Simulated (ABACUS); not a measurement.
**Electronic-structure run of ZnS (part 1 of 2)**

- system: ZnS (4 atoms in the cell)
- method: Kohn-Sham DFT of a periodic cell, r2SCAN, SG15 ONCV 1.2 PBE, no spin polarisation (ABACUS 3.10.1)

The structure derives from an entry of the Crystallography Open Database.

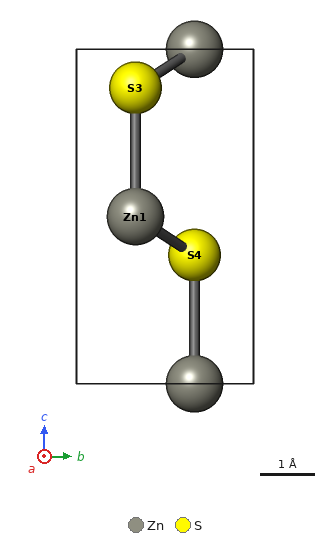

**Figure 1.** The input geometry (ball-and-stick view of the cell of the calculation, along the a axis; atoms are numbered from 1 in the order of the input).

Summary:

| quantity | value |
| --- | --- |
| outcome | converged |
| space group (tolerance 0.01 Å) | P6₃mc (186) |
| electrons treated | 52 |
| free energy | −11456.3133 eV |
| Fermi energy of the self-consistent step | 8.836 eV |
| gap on the k-point mesh | 2.76 eV |
| pressure | 0.86 GPa |
| largest force (length of the vector) | 0.325 eV/Å |
| hardware | 4 threads of AMD EPYC (Zen 3), 16 GiB of memory available, shared host |

Input file:
```
INPUT_PARAMETERS
suffix              ZnS
calculation         scf
basis_type          pw
pseudo_dir          ./
latname             hexagonal
symmetry            1
dft_functional      MGGA_X_R2SCAN+MGGA_C_R2SCAN
ecutwfc             97
pseudo_rcut         10
nspin               1
nbands              38
ks_solver           dav
smearing_method     fd
smearing_sigma      0.00367493
scf_thr             1e-08
scf_nmax            100
mixing_type         broyden
mixing_beta         0.7
cal_force           1
cal_stress          1
mixing_tau          1
out_chg             1
kpar                4
```

File STRU:
```
ATOMIC_SPECIES
Zn 65.3800 Zn_ONCV_PBE-1.2.upf
S 32.0600 S_ONCV_PBE-1.2.upf

LATTICE_CONSTANT
7.2017462609

LATTICE_PARAMETERS
1.6357911309

ATOMIC_POSITIONS
Direct

Zn
0.0
2
0.6666666667 0.3333333333 0.5000000000 1 1 1
0.3333333333 0.6666666667 0.0000000000 1 1 1

S
0.0
2
0.6666666667 0.3333333333 0.8850000000 1 1 1
0.3333333333 0.6666666667 0.3850000000 1 1 1
```

File KPT:
```
K_POINTS
0
Gamma
5 5 3 0 0 0
```

Launched with:
```bash
OMP_NUM_THREADS=1 mpirun -np 4 abacus > log
```

What the program printed:
```
ABACUS v3.10.1

               Atomic-orbital Based Ab-initio Computation at UStc

 ------------------------------------------------------------------------------------

 READING GENERAL INFORMATION
                           global_out_dir = OUT.ZnS/
                           global_in_card = INPUT
                               pseudo_dir = ./
                              orbital_dir =
                                    DSIZE = 4
                                    GSIZE = 1

 READING UNITCELL INFORMATION
                                    ntype = 2
                  lattice constant (Bohr) = 7.20175
              lattice constant (Angstrom) = 3.811

 READING ATOM TYPE 1
                               atom label = Zn
                      L=0, number of zeta = 1
                      L=1, number of zeta = 1
                      L=2, number of zeta = 1
             number of atom for this type = 2

 READING ATOM TYPE 2
                               atom label = S
                      L=0, number of zeta = 1
                      L=1, number of zeta = 1
                      L=2, number of zeta = 1
             number of atom for this type = 2

                        TOTAL ATOM NUMBER = 4
DIRECT COORDINATES
    atom                   x                   y                   z     mag                  vx                  vy                  vz
taud_Zn1            0.6666666667        0.3333333333        0.5000000000  0.0000        0.0000000000        0.0000000000        0.0000000000
taud_Zn2            0.3333333333        0.6666666667        0.0000000000  0.0000        0.0000000000        0.0000000000        0.0000000000
taud_S1            0.6666666667        0.3333333333        0.8850000000  0.0000        0.0000000000        0.0000000000        0.0000000000
taud_S2            0.3333333333        0.6666666667        0.3850000000  0.0000        0.0000000000        0.0000000000        0.0000000000

                          Volume (Bohr^3) = 529.142
                             Volume (A^3) = 78.4106

 Lattice vectors: (Cartesian coordinate: in unit of a_0)
                   +1                  +0                  +0
                 -0.5           +0.866025                  +0
                   +0                  +0            +1.63579
 Reciprocal vectors: (Cartesian coordinate: in unit of 2 pi/a_0)
                   +1            +0.57735                  -0
                   -0             +1.1547                  -0
                   +0                  -0           +0.611325
 The esolver type has been set to : ksdft_pw

                PAO radial cut off (Bohr) = 10

 Read in pseudopotential file is Zn_ONCV_PBE-1.2.upf
                     pseudopotential type = NC
          exchange-correlation functional = PBE
                 nonlocal core correction = 0
                        valence electrons = 20
                                     lmax = 2
                           number of zeta = 0
                     number of projectors = 6
                           L of projector = 0
                           L of projector = 0
                           L of projector = 1
                           L of projector = 1
                           L of projector = 2
                           L of projector = 2
 XC functional updated to : MGGA_X_R2SCAN+MGGA_C_R2SCAN
          exchange-correlation functional = MGGA_X_R2SCAN+MGGA_C_R2SCAN
                PAO radial cut off (Bohr) = 10

 Read in pseudopotential file is S_ONCV_PBE-1.2.upf
                     pseudopotential type = NC
          exchange-correlation functional = PBE
                 nonlocal core correction = 0
                        valence electrons = 6
                                     lmax = 1
                           number of zeta = 0
                     number of projectors = 4
                           L of projector = 0
                           L of projector = 0
                           L of projector = 1
                           L of projector = 1
 XC functional updated to : MGGA_X_R2SCAN+MGGA_C_R2SCAN
          exchange-correlation functional = MGGA_X_R2SCAN+MGGA_C_R2SCAN
     initial pseudo atomic orbital number = 0

 SETUP THE ELECTRONS NUMBER
            electron number of element Zn = 20
      total electron number of element Zn = 40
             electron number of element S = 6
       total electron number of element S = 12
            AUTOSET number of electrons:  = 52
                           occupied bands = 26
                                   NBANDS = 38
                                   NLOCAL = 36

%%%%%%%%%%%%%%%%%%%%%%%%%%%%%%%%%%%%%%%%%%%%%%%%%%%%%%%%%%%%%%%%%%%%%%%%%%%%%%%%%%%%%%%%%%%%%%%%%%%%%%%%%%
 Warning: the number of valence electrons in pseudopotential > 12 for Zn: [Ar] 3d10 4s2
 Pseudopotentials with additional electrons can yield (more) accurate outcomes, but may be less efficient.
 If you're confident that your chosen pseudopotential is appropriate, you can safely ignore this warning.
%%%%%%%%%%%%%%%%%%%%%%%%%%%%%%%%%%%%%%%%%%%%%%%%%%%%%%%%%%%%%%%%%%%%%%%%%%%%%%%%%%%%%%%%%%%%%%%%%%%%%%%%%%

 SETUP THE PLANE WAVE BASIS
 energy cutoff for charge/potential (unit:Ry) = 388
            fft grid for charge/potential = [ 45, 45, 75 ]
                        fft grid division = [ 1, 1, 1 ]
        big fft grid for charge/potential = [ 45, 45, 75 ]
                                     nbxx = 151875
                                     nrxx = 151875

 SETUP PLANE WAVES FOR CHARGE/POTENTIAL
                    number of plane waves = 68317
                         number of sticks = 1393

 PARALLEL PW FOR CHARGE/POTENTIAL
     PROC   COLUMNS(POT)             PW
        1           1393          68317
 --------------- sum -------------------
        1           1393          68317
                            number of |g| = 3059
                                  max |g| = 509.672
                                  min |g| = 0

----------- Double Check Mixing Parameters Begin ------------
mixing_type: broyden
mixing_beta: 0.7
mixing_gg0: 1
mixing_gg0_min: 0.1
mixing_ndim: 8
----------- Double Check Mixing Parameters End ------------

 LATTICE VECTORS: (CARTESIAN COORDINATE: IN UNIT OF A0)
                   +1                  +0                  +0
                 -0.5           +0.866025                  +0
                   +0                  +0            +1.63579
                       right hand lattice = 1
                                   NORM_A = 1
                                   NORM_B = 1
                                   NORM_C = 1.63579
                           ALPHA (DEGREE) = 90
                           BETA  (DEGREE) = 90
                           GAMMA (DEGREE) = 120

 The lattice vectors have been changed (STRU_SIMPLE.cif)

(for optimal symmetric configuration:)
                             BRAVAIS TYPE = 4
                     BRAVAIS LATTICE NAME = 04. Hexagonal cell
                                    ibrav = 4
                                    IBRAV = 4
                                  BRAVAIS = HEXAGONAL CELL
                       LATTICE CONSTANT A = 1
                                C/A RATIO = 1.63579
Original cell was already a primitive cell.
                        ROTATION MATRICES = 24
              PURE POINT GROUP OPERATIONS = 6
                   SPACE GROUP OPERATIONS = 12
                                       C2 = 0
                                       C3 = 2
                                       C4 = 0
                                       C6 = 0
                                       S1 = 3
                                       S3 = 0
                                       S4 = 0
                                       S6 = 0
                              POINT GROUP = C_3v
                                       C2 = 1
                                       C3 = 2
                                       C4 = 0
                                       C6 = 2
                                       S1 = 6
                                       S3 = 0
                                       S4 = 0
                                       S6 = 0
               POINT GROUP IN SPACE GROUP = C_6v

 SETUP K-POINTS
                                    nspin = 1
                   Input type of k points = Monkhorst-Pack(Gamma)
                                   nkstot = 75
                       right hand lattice = 1
(for reciprocal lattice: )
                             BRAVAIS TYPE = 4
                     BRAVAIS LATTICE NAME = 04. Hexagonal cell
                                    ibrav = 4
                       right hand lattice = 1
(for k-lattice: )
                             BRAVAIS TYPE = 4
                     BRAVAIS LATTICE NAME = 04. Hexagonal cell
                                    ibrav = 4
                       right hand lattice = 1
                        ROTATION MATRICES = 24
                               nkstot_ibz = 10
K-POINTS REDUCTION ACCORDING TO SYMMETRY
     IBZ    DIRECT_X    DIRECT_Y    DIRECT_Z  WEIGHT  ibz2bz
       1  0.00000000  0.00000000  0.00000000  0.0133       0
       2 -0.20000000  0.20000000  0.00000000  0.0800       1
       3 -0.40000000  0.40000000  0.00000000  0.0800       2
       4 -0.20000000  0.40000000  0.00000000  0.0800       6
       5  0.40000000  0.40000000  0.00000000  0.0800       7
       6  0.00000000  0.00000000  0.33333333  0.0267      25
       7 -0.20000000  0.20000000  0.33333333  0.1600      26
       8 -0.40000000  0.40000000  0.33333333  0.1600      27
       9 -0.20000000  0.40000000  0.33333333  0.1600      31
      10  0.40000000  0.40000000  0.33333333  0.1600      32

                               nkstot now = 10
[... K-POINTS DIRECT COORDINATES: 10 rows ...]

           k-point number in this process = 3
       minimum distributed K point number = 2
[... stars of the k points ...]

[... K-POINTS CARTESIAN COORDINATES: 3 rows ...]

[... K-POINTS DIRECT COORDINATES: 3 rows ...]

 SETUP PLANE WAVES FOR WAVE FUNCTIONS
     energy cutoff for wavefunc (unit:Ry) = 97
              fft grid for wave functions = [ 45, 45, 75 ]
                    number of plane waves = 9633
                         number of sticks = 379

 PARALLEL PW FOR WAVE FUNCTIONS
     PROC   COLUMNS(POT)             PW
        1            379           9633
 --------------- sum -------------------
        1            379           9633

 SETUP NONLOCAL PSEUDOPOTENTIALS IN PLANE WAVE BASIS
 Zn non-local projectors:
 projector 1 L=0
 projector 2 L=0
 projector 3 L=1
 projector 4 L=1
 projector 5 L=2
 projector 6 L=2
 S non-local projectors:
 projector 1 L=0
 projector 2 L=0
 projector 3 L=1
 projector 4 L=1
      TOTAL NUMBER OF NONLOCAL PROJECTORS = 52

 Init Non-Local PseudoPotential table :
 Init Non-Local-Pseudopotential done.

                                     npwx = 8593

 -------------------------------------------
 SELF-CONSISTENT
 -------------------------------------------
                                 init_chg = atomic

 PW ALGORITHM --------------- ION=   1  ELEC=   1--------------------------------

 Notice: Threshold on eigenvalues was too large.
 hsover_error=0.52 > DRHO=0.181969
 Origin diag ethr = 0.01
 New diag ethr = 0.000349941

 Density error is 0.1769913354
                          Error Threshold = 0.000349940868853
----------------------------------------------------------
     Energy           Rydberg                 eV
----------------------------------------------------------
 E_KohnSham     -841.8554176671      -11454.0305724424
 E_Harris       -848.8027928021      -11548.5544604217
 E_Fermi        0.5909331197         8.0400575655
----------------------------------------------------------

 PW ALGORITHM --------------- ION=   1  ELEC=   2--------------------------------

 Density error is 0.0360818860797
                          Error Threshold = 0.000340367952692
----------------------------------------------------------
     Energy           Rydberg                 eV
----------------------------------------------------------
 E_KohnSham     -841.9796464358      -11455.7207915518
 E_Harris       -836.7337888998      -11384.3472381664
 E_Fermi        0.6486500292         8.8253364055
```
